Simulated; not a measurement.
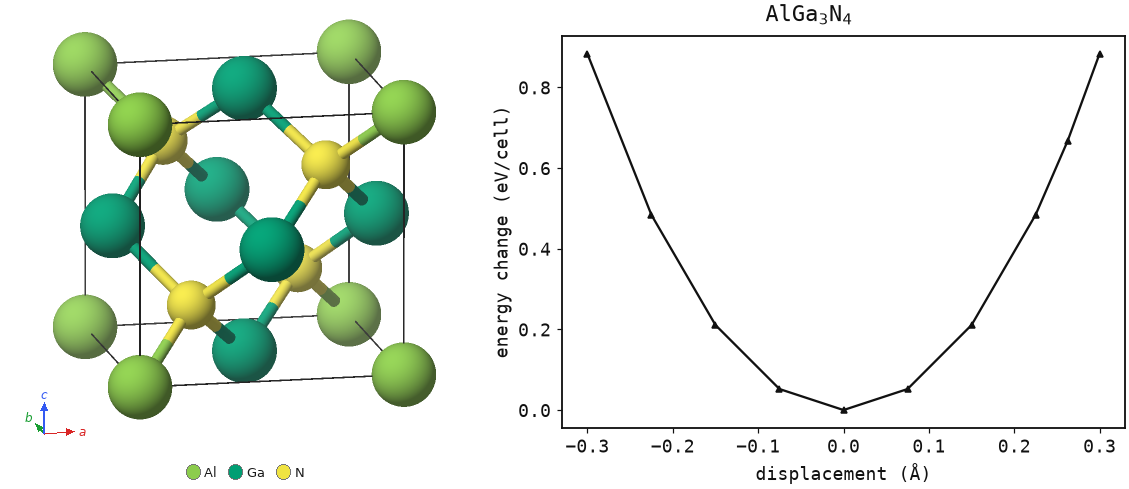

The plot gives the computed energy change against displacement for AlGa₃N₄, space group P-43m (No. 215). The cell is drawn beside the plot.

The given structure:
```yaml
crystal:
  lattice:
    - [4.46763, 0.00000, 0.00000]
    - [0.00000, 4.46763, 0.00000]
    - [0.00000, 0.00000, 4.46763]
  atoms:
    - { symbol: Al, position: [0.00000, 0.00000, 0.00000] }
    - { symbol: Ga, position: [0.50000, 0.50000, 0.00000] }
    - { symbol: Ga, position: [0.50000, 0.00000, 0.50000] }
    - { symbol: Ga, position: [0.00000, 0.50000, 0.50000] }
    - { symbol: N, position: [0.75503, 0.75503, 0.24497] }
    - { symbol: N, position: [0.75503, 0.24497, 0.75503] }
    - { symbol: N, position: [0.24497, 0.75503, 0.75503] }
    - { symbol: N, position: [0.24497, 0.24497, 0.24497] }
```

How it was computed, with an electronic-structure code: one atom of a crystal moved along a line, all else fixed, by plane-wave density functional theory with PAW datasets, free energies less that of the undisturbed cell, pressure positive in compression; scalar-relativistic. Level: PBEsol, no spin polarisation.

```csv
setting,value
wave cutoff,420 eV
k mesh,6×6×6
occupations,Gaussian
smearing width,0.05 eV
k shift,"(0, 0, 0) (mesh steps)"
start,relaxed
moved atom,5
direction,"(0, 0.7071, -0.7071) (Cartesian unit vector)"
```

From this curve and the settings, what does the calculation give for the force along the direction (sum over moved atoms), pressure and gap on the k mesh at the same points?

The force along the direction (sum over moved atoms) falls from 6.2 eV/Å at displacement −0.3000 Å to −6.2 eV/Å at 0.3000 Å, and changes sign near 0.000 Å. The pressure goes from 3.176 GPa at displacement −0.3000 Å to 2.932 GPa at 0.3000 Å, not monotonically, with a low of −0.012 GPa at 0.0000 Å. The gap on the k mesh stays open and runs from 2.093 eV at displacement −0.3000 Å to 2.133 eV at 0.3000 Å, with its largest value, 2.290 eV, at 0.0000 Å.

| displacement (Å) | force along the direction (sum over moved atoms) (eV/Å) | pressure (GPa) | gap on the k mesh (eV) |
| --- | --- | --- | --- |
| −0.3000 | 6.2 | 3.176 | 2.093 |
| −0.2250 | 4.5 | 1.754 | 2.153 |
| −0.1500 | 2.9 | 0.771 | 2.205 |
| −0.0750 | 1.4 | 0.190 | 2.251 |
| 0.0000 | 0.0 | −0.012 | 2.290 |
| 0.0750 | −1.4 | 0.151 | 2.259 |
| 0.1500 | −2.9 | 0.684 | 2.222 |
| 0.2250 | −4.5 | 1.602 | 2.181 |
| 0.2625 | −5.3 | 2.213 | 2.158 |
| 0.3000 | −6.2 | 2.932 | 2.133 |

Cost: 10 of the runs behind this (PBEsol single point; inputs of 8 atoms) needed 7.3 to 31 s of wall time each (median 22 s), on 2 threads of Arm Neoverse N1 or Intel Xeon at 2.5 GHz (Skylake/Cascade Lake). Launch command: `dft run input.yaml --threads 2 --pin off --max-ram 5120MiB --backend cpu --events-out ev --progress --plain --runs-dir out`. The hosts were shared, so the times are rough. The program was a development build.
